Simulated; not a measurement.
NaNiO₂

```xyz
8
Lattice="5.2212 0.0000 0.0000 0.0000 2.8016 0.0000 -1.9177 0.0000 5.1291" Properties=species:S:1:pos:R:3 pbc="T T T"
Ni    0.0000    0.0000    0.0000
Ni    2.6106    1.4008    0.0000
Na   -0.9588    1.4008    2.5646
Na    1.6517    0.0000    2.5646
O     0.7660    1.4008    1.0515
O     3.3766    0.0000    1.0515
O    -0.0731    0.0000    4.0776
O     2.5375    1.4008    4.0776
```

Space group C2/m; not relaxed (largest force 0.7 eV/Å); computed pressure about 3 GPa in this cell; spin-polarised.

All numbers below come from an electronic-structure code, Kohn-Sham DFT of a periodic cell, r2SCAN, built-in PAW.

In a PAW calculation such maps are meaningful between the atoms, not at the nuclei.

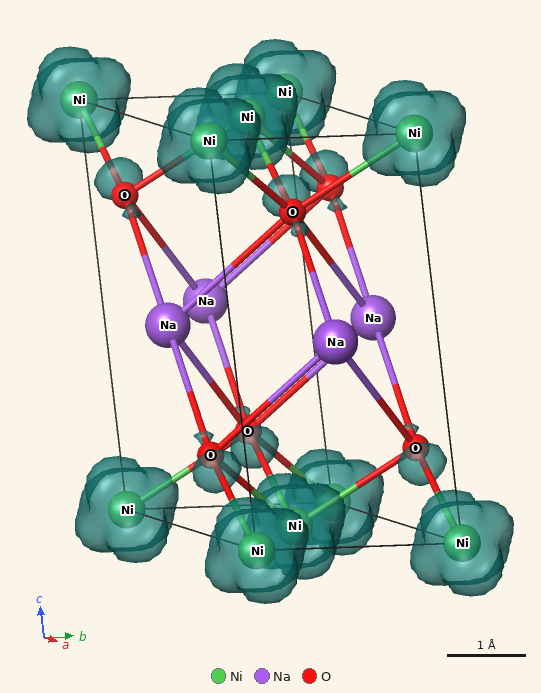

Figure 1. Isosurface of the spin density at +0.15 e/Å³ (teal), seen slightly off an axis. Sticks mark near contacts.

Where is the spin, and how is it ordered?

Answer. The largest spin moments sit on Ni: +0.8 μB (×2) in one cell of 8 atoms, with smaller moments on other sites: O (up to +0.06 μB): parallel main moments, as the calculation's own cell holds one site of this kind. The cell of the calculation (4 atoms) carries 1.0 μB of net spin moment.

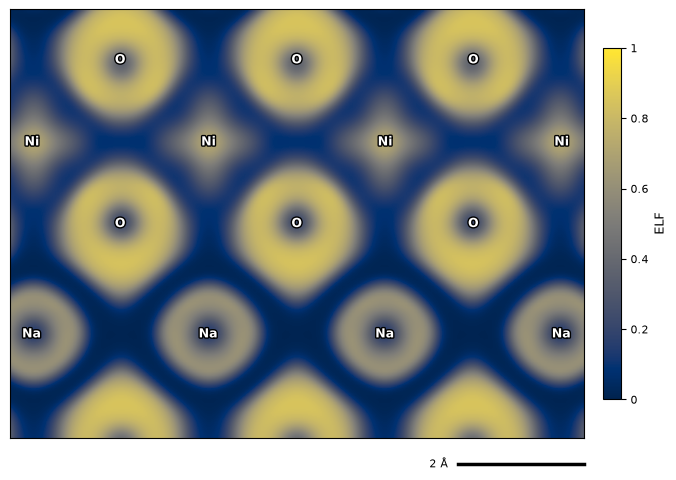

Figure 2. ELF on the (101̄) plane of the conventional cell.

What does the map show?

Answer.
- The section cuts through Ni, Na and O sites.
- Ni–O (1.91 Å): the ELF peaks at about 0.80 in the valence shell of O, 0.6 Å from its nucleus, and is about 0.25 at the midpoint; no localised pair shows between them.
- Na–O (2.24 Å): the ELF peaks at about 0.85 in the valence shell of O, 0.6 Å from its nucleus, and is about 0.10 at the midpoint; a closed-shell, largely ionic contact.
- The features right at Ni and Na lie inside the PAW spheres, where the map follows smoothed inner orbitals and isn't to be read closely.

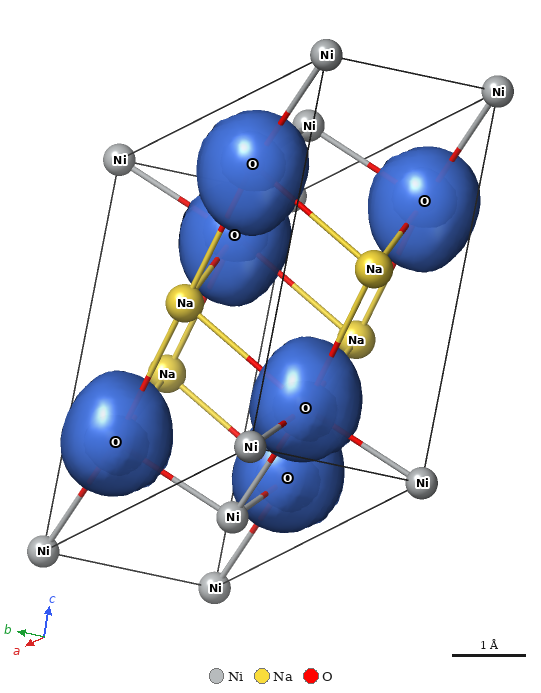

Figure 3. Isosurface of the ELF at 0.75 (blue), seen at an oblique angle. Core shells and regions of very low density are left out. Sticks mark near contacts.

Identify the bonds, lone pairs and shells in this picture.

Answer. The ELF exceeds this value in four regions wrapped around O (the valence shell of each), counted in one cell of 8 atoms. Any copies at cell faces, edges or corners count once.

A run of the r2SCAN single point behind this (4 atoms in its input) took 44 s on one thread of Intel Xeon at 2.3 GHz, with a peak memory of 0.68 GiB. Launch command: `dft run input.yaml --threads 1 --pin off --max-ram 3584MiB --backend cpu --events-out ev --progress --plain --runs-dir out`. The host was shared, and the program was a development build.
